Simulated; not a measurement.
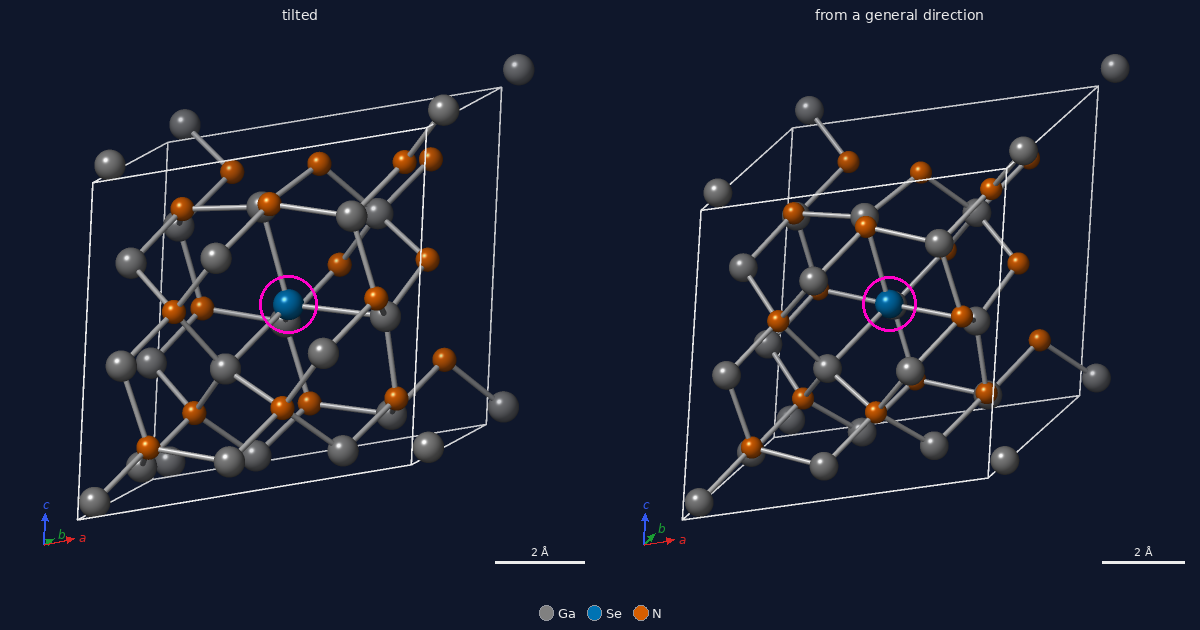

A ball-and-stick rendering, viewed slightly off an axis and from a general direction. The lines enclose the supercell; boundary atoms appear with their images. The host is GaN, in a cell of 36 sites, and the cell carries a charge of +1. A ring marks the defect's site.

Name the defect and give its surroundings.

Answer. Selenium on a nitrogen site (a substitutional impurity). It is bonded to four Ga in a tetrahedral arrangement at about 2.3 Å.

The atoms were relaxed in the host's cell with the program, DFT PBE, scalar-relativistic, plane waves, PAW.

Time and hardware: the PBE relaxation behind this (36 atoms in its input) took 24 s of wall time on 8 threads of Arm Neoverse V1, with a peak memory of 1.3 GiB. The machine was shared, and the program was a development build.
